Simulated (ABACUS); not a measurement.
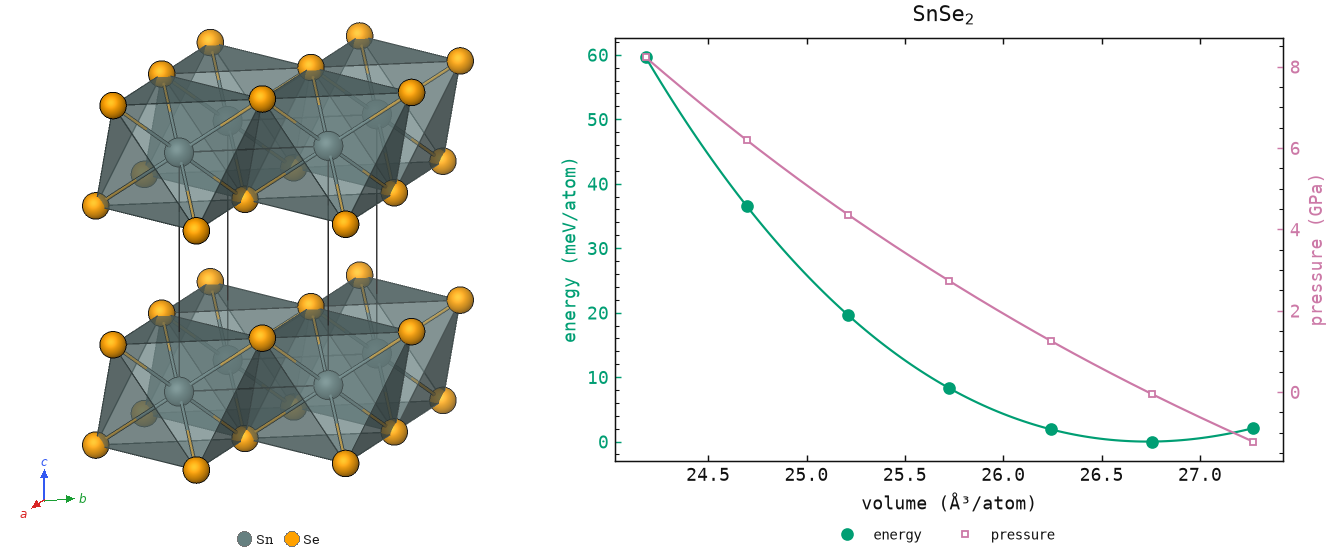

The figure shows the energy and pressure against volume for SnSe₂, space group P-3m1 (No. 164). The conventional cell is drawn beside the plot.

Cell as given: a = 3.811 Å, b = 3.811 Å, c = 6.136 Å, α = 90.00°, β = 90.00°, γ = 120.00°; 3 atoms.

How it was computed, with ABACUS 3.10.1: DFT in plane waves or numerical atomic orbitals with pseudopotentials, no spin polarisation; energies at scaled volumes of the given cell, shape and fractions fixed, counted from the fit's minimum, third-order Birch-Murnaghan fit. Level: PBEsol.

```csv
setting,value
k mesh,8×8×5
occupations,Fermi–Dirac
smearing width,0.05 eV
potentials,PseudoDojo NC SR 0.4.1 PBEsol standard
wave cutoff,1184 eV
density cutoff,4735 eV
program settings,basis pw
```

The numbers behind the figure:

```json
{"volume (Å³/atom)": "24.18", "energy (meV/atom)": "59.60", "pressure (GPa)": "8.23"}
{"volume (Å³/atom)": "24.70", "energy (meV/atom)": "36.50", "pressure (GPa)": "6.19"}
{"volume (Å³/atom)": "25.21", "energy (meV/atom)": "19.61", "pressure (GPa)": "4.36"}
{"volume (Å³/atom)": "25.73", "energy (meV/atom)": "8.27", "pressure (GPa)": "2.73"}
{"volume (Å³/atom)": "26.24", "energy (meV/atom)": "1.91", "pressure (GPa)": "1.26"}
{"volume (Å³/atom)": "26.76", "energy (meV/atom)": "0.00", "pressure (GPa)": "-0.05"}
{"volume (Å³/atom)": "27.27", "energy (meV/atom)": "2.08", "pressure (GPa)": "-1.22"}
```

Note: the atomic fractions, and in a volume scan the shape, are frozen while scaling, which makes layered, chain and framework solids too stiff.

Timing: 8 timed runs behind this (PBEsol equation of state; inputs of 3 atoms) took 16 s to 1.9 min of wall time each (median 16 s), on 4 MPI ranks of AMD EPYC 9R45 (Zen 5). Launch command: `OMP_NUM_THREADS=1 mpirun -np 4 abacus > log`. The hosts were shared with other jobs, which can slow a run.
